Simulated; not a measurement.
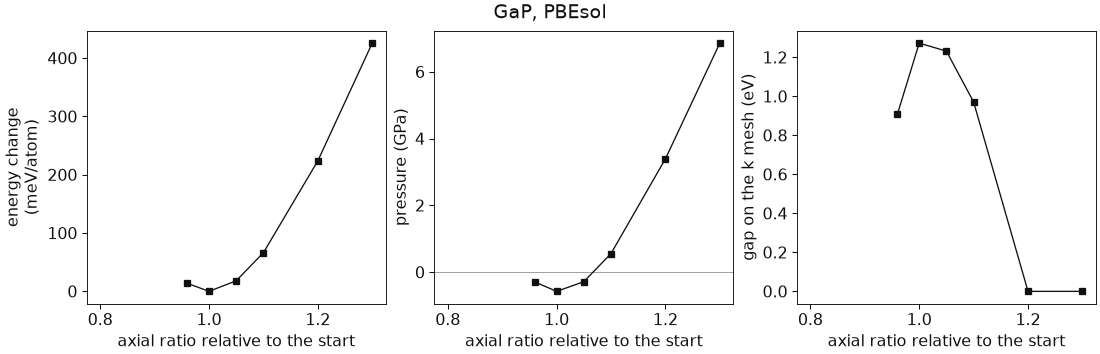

The figure shows the energy change, pressure and gap on the k mesh against relative axial ratio for GaP, space group P6_3mc (No. 186).

The given structure:
```xyz
4
Lattice="3.8417 0.0000 0.0000 -1.9209 3.3270 0.0000 0.0000 0.0000 6.3329" Properties=species:S:1:pos:R:3 pbc="T T T"
Ga    1.9209    1.1090    3.1668
Ga    0.0000    2.2180    0.0003
P     1.9209    1.1090    5.5346
P     0.0000    2.2180    2.3682
```

How it was computed, with an electronic-structure code: deformation of a crystal at fixed volume, lengths along the axis scaled against those across it, fractional coordinates fixed, by plane-wave density functional theory with PAW datasets, free energies less that of the undisturbed cell, pressure positive in compression; scalar-relativistic. Level: PBEsol, no spin polarisation.

- wave cutoff: 420 eV
- k mesh: 12×12×6
- occupations: Gaussian
- smearing width: 0.05 eV
- k shift: (0, 0, 0) (mesh steps)
- start: as given
- path: axial
- axis direction: (0, 0, 1) (Cartesian unit vector)

The points at relative axial ratio 0.80, 0.85 and 0.92 are left out of the plot. What values does the calculation give there?

| axial ratio relative to the start | energy change (meV/atom) | pressure (GPa) | gap on the k mesh (eV) |
| --- | --- | --- | --- |
| 0.80 | 487 | 8.034 | 0.000 |
| 0.85 | 246 | 3.865 | 0.000 |
| 0.92 | 60 | 0.563 | 0.525 |

Limits of the calculation: gap closes along the scan on a mesh chosen for the insulator; reference crystal is not relaxed; the atomic fractions, and in a volume scan the shape, are frozen while scaling, which makes layered, chain and framework solids too stiff.

Timing: 9 of the runs behind this (PBEsol single point; inputs of 4 atoms) took 16 to 22 s of wall time each (median 20 s), on one thread of Intel Xeon at 2.7 GHz. Launch command: `dft run input.yaml --threads 1 --pin off --max-ram 2560MiB --backend cpu --events-out ev --progress --plain --runs-dir out`. The hosts were shared, so the times are rough. The program was a development build.
